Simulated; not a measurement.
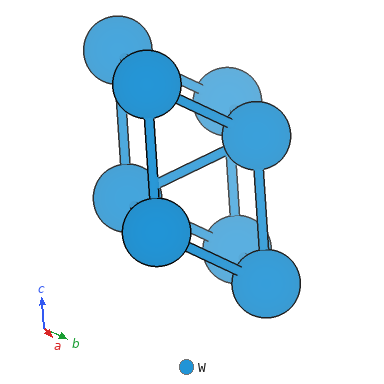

System: W, space group Im-3m (No. 229). The picture shows the cell.

Structure:
```xyz
1
Lattice="-1.5772 1.5772 1.5772 1.5772 -1.5772 1.5772 1.5772 1.5772 -1.5772" Properties=species:S:1:pos:R:3 pbc="T T T"
W     0.0000    0.0000    0.0000
```

Method: biaxial strain in the xy plane and strain along z of a crystal, fractional coordinates fixed, by plane-wave density functional theory with PAW datasets, free energies less that of the undisturbed cell. Level: PBEsol, no spin polarisation.

```json
{"setting": "wave cutoff", "value": "420 eV"}
{"setting": "k mesh", "value": "26×26×26"}
{"setting": "occupations", "value": "Gaussian"}
{"setting": "smearing width", "value": "0.15 eV"}
{"setting": "k shift", "value": "(0, 0, 0) (mesh steps)"}
{"setting": "start", "value": "relaxed"}
```

What does the calculation give for the map of the energy change over strain zz and strain xx = yy? The grid: strain zz −0.03, −0.015, 0, 0.015, 0.03 ; strain xx = yy −0.03, −0.015, 0, 0.015, 0.03.

At the origin the energy is lower than all eight neighbouring grid points, so a minimum lies at or close to the given structure. The energy change is least, 0 meV/atom, at strain zz of 0 and strain xx = yy of 0, and largest, 140 meV/atom, at strain zz of −0.03 and strain xx = yy of −0.03. Near the origin the softest direction lies along strain zz, turned by about 21° so that strain xx = yy takes the opposite sign; the curvature across the valley is 4.4 times that along it.

Energy change (meV/atom); rows strain xx = yy, columns strain zz:
```json
{"": "-0.03", "-0.03": "140", "-0.015": "99", "0": "72", "0.015": "58", "0.03": "55"}
{"": "-0.015", "-0.03": "63", "-0.015": "33", "0": "17", "0.015": "14", "0.03": "21"}
{"": "0", "-0.03": "25", "-0.015": "6", "0": "0", "0.015": "6", "0.03": "23"}
{"": "0.015", "-0.03": "23", "-0.015": "13", "0": "16", "0.015": "31", "0.03": "56"}
{"": "0.03", "-0.03": "51", "-0.015": "51", "0": "62", "0.015": "85", "0.03": "117"}
```

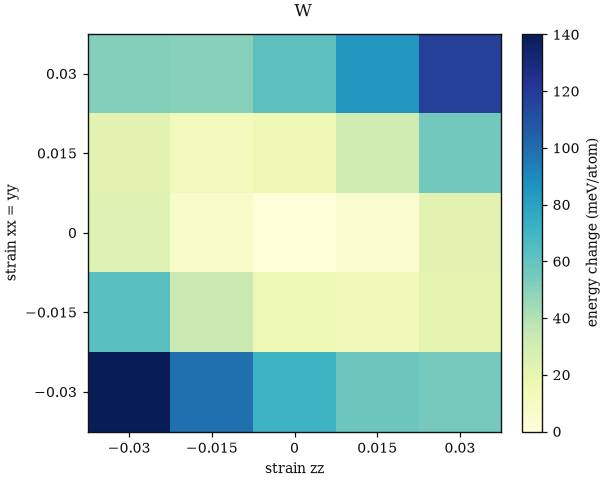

Timing: 25 of the runs behind this (PBEsol single point) took 3.3 to 23 s of wall time each (median 16 s), on 1 to 2 threads of Intel Xeon 6975P-C (Granite Rapids) or Intel Xeon at 2.5 GHz (Skylake/Cascade Lake). Launch command of the longest: `dft run input.yaml --threads 2 --pin off --max-ram 5120MiB --backend cpu --events-out ev --progress --plain --runs-dir out`. The hosts were shared with other jobs. The program was a development build.
